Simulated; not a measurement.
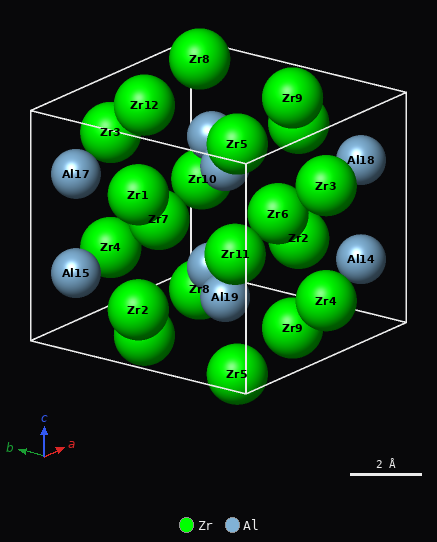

*The structure (spheres-only view of the cell of the calculation, seen at an oblique angle; atoms are numbered from 1 in the order of the input). An atom can appear more than once, as a periodic image.*

# Band-structure calculation of Zr3Al2 (part 1 of 2)

System: Zr3Al2 (20 atoms in the cell).
Method: DFT r2SCAN, scalar-relativistic, plane waves, PAW, no spin polarisation.

The structure derives from a Materials Project entry. Figures and captions count atoms from 1; the log counts them from 0 in places.

## The program's output
```
scf.n_extra_bands = 50 over 84 filled bands (N_el = 168.0): the run solves 134 bands
Engine: dft, x86_64-unknown-linux-gnu
Pseudopotentials: kind: paw
Pseudopotential: Zr, paw, valence charge 12, recommended cutoff 500 eV (meta_gga), Zr.paw
Pseudopotential: Al, paw, valence charge 3, recommended cutoff 500 eV (meta_gga), Al.paw
Functional definition: r2SCAN
  parameter k0 = 0.174
  parameter k1 = 0.065
  parameter a1 = 4.9479
  exchange = r2scan_x(k0 = k0, k1 = k1, a1 = a1)
  correlation = r2scan_c
Crystal: 20 atoms, lattice volume = 409.416 Å³
Basis set: ecut = 500 eV, 10385 PW (Γ), exchange–correlation on 240×240×216 points (64 copies of the dense FFT grid, shifted against one another)
Bands: 134, of which v1, the nominal top of the filled ones, is band 84 counted from 1 (83 counted from 0)
Symmetry: 16 space group operations
Space group: P42/mnm (ITA 136), of the structure as read, at distance tolerance 7.4e-5 Å
k-points: 40 of 216
Non-local potential: Zr, projectors of the file, l = 0: 3, l = 1: 2, l = 2: 2, l = 3: 2
Non-local potential: Al, projectors of the file, l = 0: 2, l = 1: 2, l = 2: 1
PAW form: soft (Blöchl's): semilocal exchange-correlation on the pseudo side does not see the compensation charge
PAW frozen core: Zr, regenerated for the run's functional (the file was generated under x = pbe(κ = 0.804, μ = 0.2195149727645171), c = pbe(β = 0.06672455060314922))
PAW frozen core: Al, regenerated for the run's functional (the file was generated under x = pbe(κ = 0.804, μ = 0.2195149727645171), c = pbe(β = 0.06672455060314922))
PAW one-centre angular grid: Zr, 590 points (default); XC on 160 Gauss nodes
PAW one-centre angular grid: Al, 302 points (default); XC on 160 Gauss nodes
Initial density: superposition of atomic densities (neutral atoms: chi_scale 0, normalization atom), corrected by the library's trained network
Initial wavefunctions: pseudopotential atomic-orbital guess
Functional: x = r2scan, c = r2scan; τ floored in thin density (d = 2e-4 eV/Å³)
SCF iter   1: F=—  HF=-54672.310344 eV  |F-HF|=—  |Δ(HF+E_count)|=         —  Δρ=6.87e-3  dr2=2.62e-1  dr2_τ=1.22e-1  ethr=1.77e-3  ⟨swp⟩=5.4  Hψ=22393  notcnv=0  defer=500
preconditioner: auto → Kerker (q_TF=auto, 2.352 Å⁻¹)  [metal: Δε(μ)=0.008 eV  Ē_g=5.849 eV  σ=0.100 eV  W_gap=0.05  n_scr=84 (ndim 8)  ℏωp=15.6 eV  f_vac=0.000  D(μ)=19.45/eV (n_scr^D=162)]
SCF iter   2: F=—  HF=-54672.612678 eV  |F-HF|=—  |Δ(HF+E_count)|=   3.02e-1  Δρ=4.12e-3  dr2=6.39e-2  dr2_τ=4.79e-3  ethr=1.56e-4  ⟨swp⟩=2.0  Hψ=9948  notcnv=0  defer=1599
SCF iter   3: F=—  HF=-54672.609044 eV  |F-HF|=—  |Δ(HF+E_count)|=   3.63e-3  Δρ=1.36e-3  dr2=1.51e-2  dr2_τ=2.34e-3  ethr=3.80e-5  ⟨swp⟩=2.9  Hψ=7243  notcnv=0  defer=1599
SCF iter   4: F=—  HF=-54672.608568 eV  |F-HF|=—  |Δ(HF+E_count)|=   4.75e-4  Δρ=3.80e-4  dr2=9.00e-4  dr2_τ=1.02e-4  ethr=8.97e-6  ⟨swp⟩=2.0  Hψ=4880  notcnv=0  defer=1599
SCF iter   5: F=—  HF=-54672.608584 eV  |F-HF|=—  |Δ(HF+E_count)|=   1.52e-5  Δρ=1.56e-4  dr2=2.22e-4  dr2_τ=2.60e-5  ethr=5.36e-7  ⟨swp⟩=2.0  Hψ=5212  notcnv=0  defer=1599
SCF iter   6: F=—  HF=-54672.608576 eV  |F-HF|=—  |Δ(HF+E_count)|=   7.50e-6  Δρ=4.45e-5  dr2=1.01e-5  dr2_τ=7.35e-7  ethr=1.32e-7  ⟨swp⟩=2.0  Hψ=4850  notcnv=0  defer=1599
SCF iter   7: F=—  HF=-54672.608586 eV  |F-HF|=—  |Δ(HF+E_count)|=   9.94e-6  Δρ=8.77e-6  dr2=4.00e-7  dr2_τ=2.41e-8  ethr=6.01e-9  ⟨swp⟩=2.0  Hψ=7164  notcnv=0  defer=1599
SCF iter   8: F=-54672.608586 eV  HF=-54672.608586 eV  |F-HF|=4.74e-9  |Δ(HF+E_count)|=   8.97e-8  Δρ=2.13e-6  dr2=2.14e-8  dr2_τ=1.23e-9  ethr=5.95e-11  ⟨swp⟩=10.7  Hψ=25677  notcnv=0
SCF 1 converged in 8 iterations: F = -54672.608586 eV  dr2 = 2.14e-8
  greatest PAW one-centre occupation: 0.989 electrons in one spin orbital (limit 2), on the Zr atom at site 10 (counted from 0), in its partial waves of l = 0
```

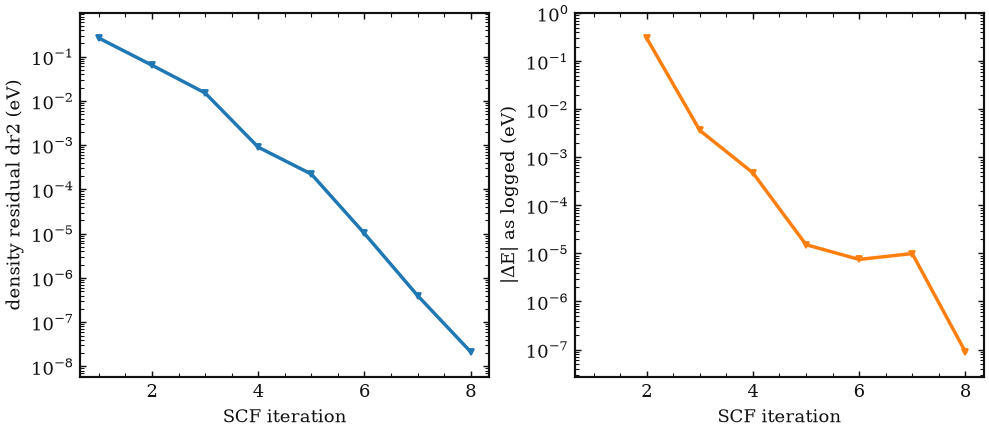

*Convergence of the self-consistent field: density residual dr2 and size of the energy change against the SCF iteration.*

The residual falls at every step.

```
NSCF: frozen V_eff on 93 k-points
NSCF: frozen V_eff on 75 k-points
SCF converged after 8 iterations
Free energy (F): -54672.608586 eV
Harris-Foulkes:  -54672.608586 eV  (|F-HF|=4.74e-9)
Internal energy: -54672.511042 eV  (E = F + TS)
E sigma→0 (E₀):  -54672.559814 eV
Entropy (-TS):   -0.097544 eV (-4.877 meV/atom)
Fermi energy:    11.528560 eV
--- Per-component energies (eV) ---
  E_band       = -1418.350978
  E_kinetic    = 4161.103064
  E_local      = -8756.737460  (includes V_loc(G=0)·N_el)
  E_nonlocal   = 1033.222701
  E_hartree    = 2879.632046
  E_xc         = -2158.227240
  E_vxc        = -2772.956561  (∫ρ·V_xc dr)
  E_paw        = -39437.862195  (= ΣΔE_a)
  E_vpaw       = -999.075070  (= ΣTr[D̂ρ^β])
  E_aug_tail   = 0.000109  (compensation charges beyond the density's cutoff)
  E_vtau       = 156.831792  (kinetic-family band-sum trace: ∫τ·v_τ [+ j·A + Jᵃ·Aᵃ] dr)
  E_ewald      = -12391.184303
  E_core_change = -2.457764  (= ΣΔE_core)
  E_smearing   = -0.097544  (= −TS)
  E_closure    = 0.000000  (closes the sum)
  Σ components = -54672.608586   (vs F -54672.608586, Δ=0.00e0)
--- Forces (eV/Å), atoms counted from 1 ---
  atom   1  Zr     0.00000000     0.00000000     0.00000000
  atom   2  Zr    -0.00000000     0.00000000    -0.00000000
  atom   3  Zr    -0.00000000     0.00000000     0.00000000
  atom   4  Zr     0.00000000     0.00000000     0.00000000
  atom   5  Zr     0.00123386     0.00123386     0.00000000
  atom   6  Zr     0.00123386    -0.00123386     0.00000000
  atom   7  Zr    -0.00123386     0.00123386    -0.00000000
  atom   8  Zr    -0.00123386    -0.00123386    -0.00000000
  atom   9  Zr     0.00093354    -0.00093354    -0.00000000
  atom  10  Zr    -0.00093354    -0.00093354    -0.00000000
  atom  11  Zr     0.00093354     0.00093354     0.00000000
  atom  12  Zr    -0.00093354     0.00093354     0.00000000
  atom  13  Al    -0.00212126    -0.00212126     0.00103829
  atom  14  Al    -0.00212126     0.00212126     0.00103829
  atom  15  Al     0.00212126    -0.00212126     0.00103829
  atom  16  Al     0.00212126     0.00212126     0.00103829
  atom  17  Al     0.00212126    -0.00212126    -0.00103829
  atom  18  Al    -0.00212126     0.00212126    -0.00103829
  atom  19  Al    -0.00212126    -0.00212126    -0.00103829
  atom  20  Al     0.00212126     0.00212126    -0.00103829
  max |Σ_I F_I| component: 1.39e-17 eV/Å
--- Stress (GPa, compression-positive) ---
        0.008928       0.000000      -0.000000
        0.000000       0.008928      -0.000000
       -0.000000      -0.000000      -0.001105
  P = ⅓ Tr σ = 0.0056 GPa (0.056 kbar)
--- Band table (eV; the first three rows and the last of 40) ---
  k-point 0: bands = ["-38.8045", "-38.7952", "-38.7771", "-38.7770", "-38.5685", "-38.5685", "-38.5678", "-38.5633", "-38.5302", "-38.5254", "-38.5180", "-38.5180", "-16.3785", "-16.3063", "-16.3063", "-16.2509", "-16.2473", "-16.2473", "-16.1434", "-16.1434", "-16.0920", "-16.0920", "-16.0660", "-16.0421", "-16.0294", "-16.0280", "-15.9932", "-15.9907", "-15.9854", "-15.9854", "-15.9718", "-15.9626", "-15.9289", "-15.8706", "-15.8706", "-15.8637", "-15.8426", "-15.8426", "-15.8261", "-15.8261", "-15.8242", "-15.7684", "-15.7552", "-15.7516", "-15.7516", "-15.7347", "-15.7347", "-15.7276", "3.2837", "4.8372", "5.7649", "6.1880", "6.1880", "6.2216", "7.4027", "8.1177", "8.1177", "8.2051", "8.3145", "8.4241", "8.5994", "8.6730", "8.6730", "9.2286", "9.3328", "9.4371", "9.4371", "9.4870", "10.2572", "10.3526", "10.4341", "10.4910", "10.4910", "10.5609", "10.8083", "10.8083", "11.1552", "11.1552", "11.2605", "11.3400", "11.5167", "11.8400", "11.8400", "11.8407", "11.8814", "11.8814", "11.8829", "12.0811", "12.1784", "12.1784", "12.1848", "12.5074", "12.5168", "12.6318", "13.3289", "13.7282", "13.7282", "13.7691", "13.7691", "13.7849", "13.8208", "14.3020", "14.3020", "14.5178", "14.5856", "14.6209", "14.6520", "14.6520", "14.6989", "14.6989", "14.8199", "15.0510", "15.5333", "15.5794", "15.8161", "16.1022", "16.1022", "16.1085", "16.1422", "16.2692", "16.2962", "16.3069", "16.3069", "16.6982", "17.4193", "17.4193", "17.5188", "17.5453", "17.6504", "17.6504", "17.7010", "17.8080", "17.8080", "18.3359"]
  k-point 1: bands = ["-38.8027", "-38.7940", "-38.7789", "-38.7782", "-38.5681", "-38.5681", "-38.5672", "-38.5633", "-38.5302", "-38.5260", "-38.5184", "-38.5184", "-16.3598", "-16.2972", "-16.2972", "-16.2379", "-16.2379", "-16.2378", "-16.1475", "-16.1475", "-16.1137", "-16.1137", "-16.0650", "-16.0551", "-16.0549", "-16.0319", "-16.0074", "-15.9880", "-15.9795", "-15.9795", "-15.9606", "-15.9308", "-15.9140", "-15.8623", "-15.8596", "-15.8596", "-15.8406", "-15.8406", "-15.8245", "-15.8237", "-15.8237", "-15.7732", "-15.7715", "-15.7603", "-15.7603", "-15.7473", "-15.7409", "-15.7409", "3.3860", "4.8181", "5.7111", "5.8303", "6.2570", "6.2570", "7.8592", "7.8592", "7.8702", "8.3275", "8.4115", "8.4758", "8.6138", "8.9533", "8.9533", "9.2073", "9.4164", "9.4311", "9.4311", "9.5700", "10.0232", "10.3672", "10.4601", "10.5151", "10.5151", "10.6767", "10.8345", "10.8345", "11.0950", "11.0950", "11.1563", "11.2158", "11.3654", "11.5668", "11.6057", "11.8665", "11.8665", "11.9420", "11.9439", "11.9439", "12.0722", "12.0722", "12.2968", "12.3126", "12.6591", "12.9301", "13.5177", "13.5200", "13.5200", "13.6621", "13.6621", "13.8673", "13.9665", "14.3670", "14.3670", "14.5008", "14.5008", "14.6305", "14.7597", "14.7618", "14.7651", "14.8996", "14.8996", "14.9610", "15.4282", "15.4857", "15.6802", "15.8610", "15.8613", "15.8613", "15.9530", "16.0379", "16.3147", "16.3147", "16.5398", "16.6003", "17.3319", "17.3542", "17.3542", "17.4004", "17.5788", "17.6819", "17.6819", "18.1460", "18.1460", "18.4452"]
```

Run time: the r2SCAN single point behind this (20 atoms in its input) took 71 s of wall time on 8 threads of Intel Xeon Platinum 8488C (Sapphire Rapids), with a peak memory of 6.3 GiB. Launch command: `dft run input.yaml --threads 8 --pin off --max-ram 22528MiB --backend cpu --events-out ev --progress --plain --runs-dir out`. The host was shared with other jobs. The program was a development build.
